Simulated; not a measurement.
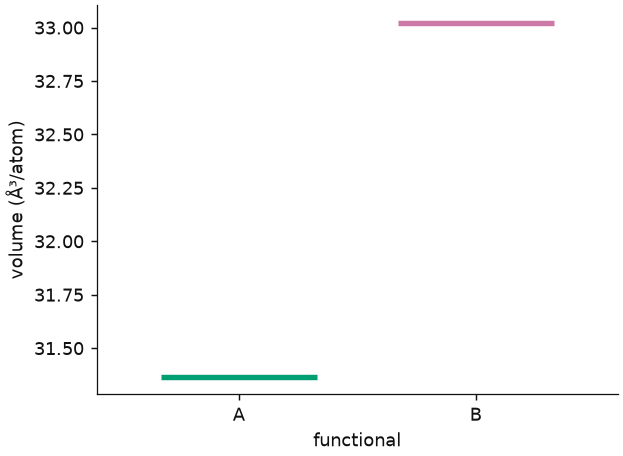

The picture above shows the volume by functional for In₂SbAs, space group R3m (No. 160). The labels are replaced by letters. In alphabetical order the cases are: PBE; PBEsol.

The cell holds 4 atoms.

How it was computed, with an electronic-structure code: volume and cell lengths of one structure relaxed by several density functionals; plane waves with PAW datasets, Γ-centred k mesh. All runs: no spin polarisation.

- occupations: Gaussian
- smearing width: 0.1 eV

The space group named is that of the starting cell.

Which letter stands for which functional?

Answer. A: PBEsol (31.4 Å³/atom); B: PBE (33.0 Å³/atom).

Limits of the calculation: the gap is small or closes, and spin-orbit coupling could change it.

Timing: of two of the runs behind this (inputs of 4 atoms), the shorter took 7.3 min of wall time and the longer 9.8 min, on one thread of Arm Neoverse V1. The hosts were shared, so the times are rough. The program was a development build.
